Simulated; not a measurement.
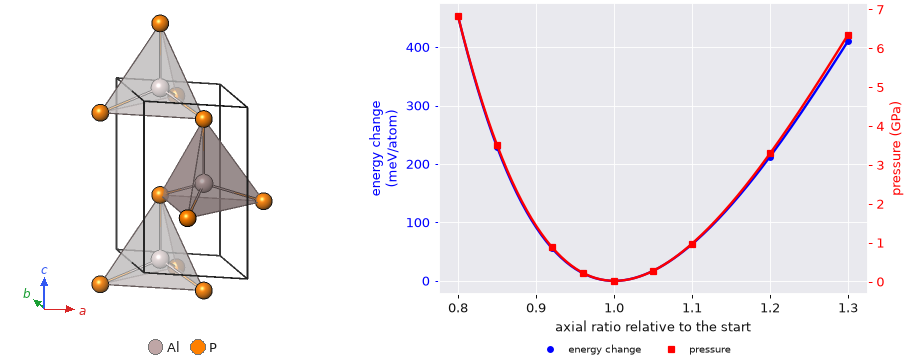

Plotted: energy change and pressure against relative axial ratio for AlP, space group P6_3mc (No. 186). The cell is drawn beside the plot.

The given structure:
```xyz
4
Lattice="3.8876 0.0000 0.0000 -1.9438 3.3668 0.0000 0.0000 0.0000 6.3808" Properties=species:S:1:pos:R:3 pbc="T T T"
Al    0.0000    2.2445    0.0003
Al    1.9438    1.1223    3.1907
P     0.0000    2.2445    2.3925
P     1.9438    1.1223    5.5829
```

Calculation: deformation of a crystal at fixed volume, lengths along the axis scaled against those across it, fractional coordinates fixed, by plane-wave density functional theory with PAW datasets, free energies less that of the undisturbed cell, pressure positive in compression; scalar-relativistic. Level: PBE, no spin polarisation.

- wave cutoff: 420 eV
- k mesh: 12×12×6
- occupations: Gaussian
- smearing width: 0.05 eV
- k shift: (0, 0, 0) (mesh steps)
- start: relaxed
- path: axial
- axis direction: (0, 0, 1) (Cartesian unit vector)

> At which relative axial ratio is the energy change least?

The lowest computed point is at relative axial ratio 1.00 (0 meV/atom).

> What does the pressure do across the range?

It goes from 6.831 GPa at relative axial ratio 0.80 to 6.351 GPa at 1.30, not monotonically, with a low of 0.021 GPa at 1.00.

Limits of the calculation: gap closes along the scan on a mesh chosen for the insulator; the atomic fractions, and in a volume scan the shape, are frozen while scaling, which makes layered, chain and framework solids too stiff.

Run times: 9 of the runs behind this (PBE single point; inputs of 4 atoms) needed 5.9 to 11 s of wall time each (median 7 s), on one thread of Intel Xeon Platinum 8488C (Sapphire Rapids). Launch command: `dft run input.yaml --threads 1 --pin off --max-ram 2560MiB --backend cpu --events-out ev --progress --plain --runs-dir out`. The hosts were shared, so the times are rough. The program was a development build.
